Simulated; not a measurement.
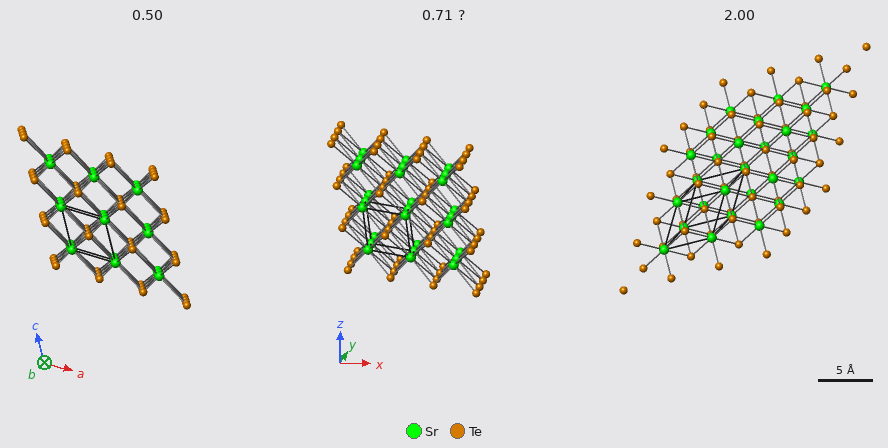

A crystal of SrTe (Pm-3m): the ratio of the cell's length along [111] to its lengths across, counted as 1 for the reference, is changed at fixed volume (a trigonal path), with the atoms kept at their fractional coordinates. x, y and z are the Cartesian axes of the input. Style: ball-and-stick. Shown: the cell of the calculation, repeated 2 × 2 × 2 with one cell outlined, slightly off an axis.

The calculation used DFT PBE, scalar-relativistic, plane waves, PAW. Settings: plane-wave cutoff 420 eV; k-point mesh 10 × 10 × 10; occupations gaussian; smearing width 0.05 eV; no spin polarisation. Energies (free energies at the smearing named) are counted from the cell as listed in its source, which wasn't relaxed.

```tsv
axial ratio over its reference value	E − E(ref) (meV/atom)
0.50	4936
0.60	1886
0.71	?
0.85	45
0.93	5
1.00	0
1.08	0
1.20	−8
1.41	−59
1.70	−153
2.00	−196
```

> Fill in the missing row.

A straight line between the two neighbours gives 1076 meV/atom. A cubic through the four nearest rows (0.50, 0.60, 0.85, 0.93) gives, with Lagrange weights, (−0.2251)(4936) + (0.7840)(1886) + (0.7260)(45) + (−0.2849)(5) = 399 meV/atom. The calculation gives 485 meV/atom, so the cubic is 86 meV/atom too low and the straight line 591 meV/atom too high, as the curve bends upwards here.

The whole profile:

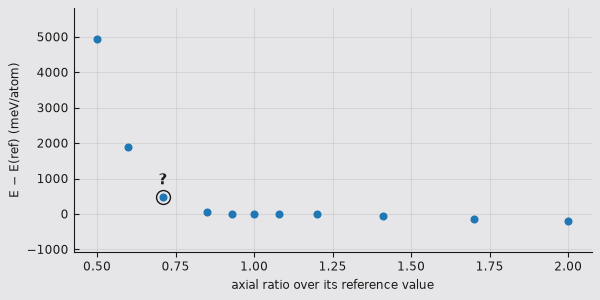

Timing: 11 of the runs behind this (PBE single point; inputs of 2 atoms) took 1.9 to 4.5 s of wall time each (median 4.4 s), on one thread (processor not recorded). The program was a development build.
